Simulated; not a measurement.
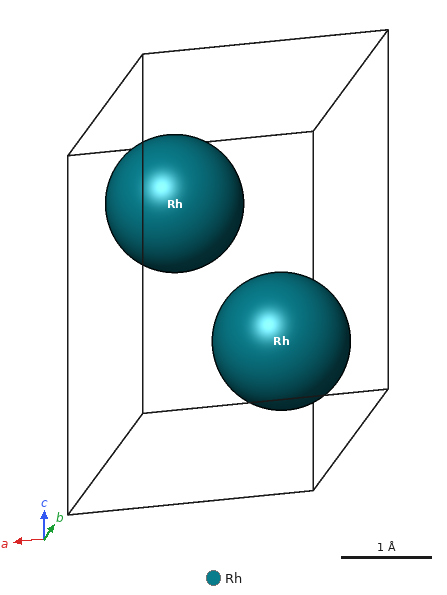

View from a general direction, drawn as a spheres-only model. One unit cell is outlined, and atoms on its boundary appear in each equivalent place.

Cell constants: a = 2.799 Å, b = 2.748 Å, c = 4.428 Å, α = 90.00°, β = 90.00°, γ = 120.62°.

How many atoms count towards one cell?

Answer. 2 (rhodium), counting shared atoms by their share.

Name the symmetric structure of which this is a distorted version.

Answer. Strictly the space group is Cmcm (No. 63, within 0.01 Å). It is a distorted form of a primitive hexagonal structure, space group P6_3/mmc (No. 194) within 0.25 Å: hexagonal close-packed (Mg type).

The cell started as a structure listed in the Materials Project. The cell was then strained or its atoms displaced on purpose. It was run through an electronic-structure code as a DFT input.

At this level of theory the cell isn't at rest (stretched, at -24 GPa), so its distances can differ from those at equilibrium, the more so the softer the solid.

Cost: the LDA single point behind this (2 atoms in its input) needed 35 s of wall time on one thread of AMD EPYC (Zen 3), with a peak memory of 0.57 GiB. The host was shared, and the program was a development build.
